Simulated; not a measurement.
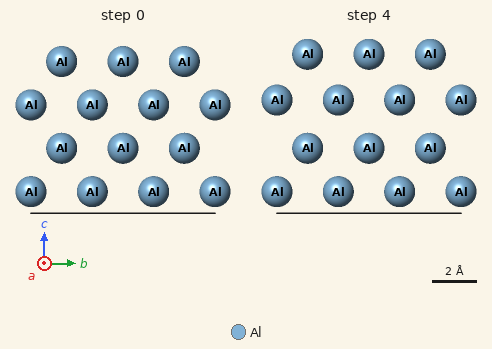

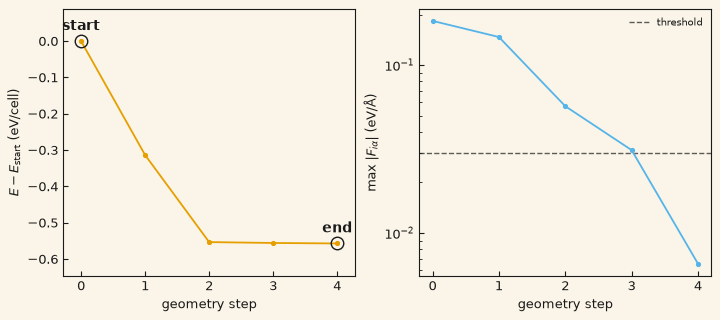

First and last geometry of a constrained relaxation of a slab of composition Al (cut from the Fm-3m phase), with the history of the run. Style: spheres-only. Shown: the cell of the calculation, outlined in the plane, without the vacuum (origin shifted), along the a axis.

Case: clean slab, lower planes held. The slab is the (1 0 0) face of Al. 18 atoms are held fixed.

Method: DFT PBE+D3(BJ), scalar-relativistic, plane waves, PAW. (plane-wave cutoff 420 eV; k-point mesh 3 × 3 × 1; occupations gaussian; smearing width 0.1 eV; no spin polarisation; dipole correction; atoms relaxed in a fixed cell; force threshold 0.03 eV/Å; at most 70 steps)

Question: Read the history and describe the run.

Answer: It converged. The largest moves, 0.33 Å, are those of Al atoms. The cell doesn't change. Some distances before and after: Al–Al 2.816 → 2.978 Å, Al–Al 2.816 → 2.895 Å. The energy falls by 0.557 eV per cell of the calculation in 4 geometry steps. Largest force component left free by the constraints: 0.18 eV/Å at the start, 0.0066 eV/Å at the end.

Time and hardware: a run of the PBE+D3(BJ) relaxation behind this (36 atoms in its input) needed 46 s (wall time) on 4 threads of Intel Xeon Platinum 8488C (Sapphire Rapids), with a peak memory of 2.2 GiB. The host was shared with other jobs. The program was a development build.
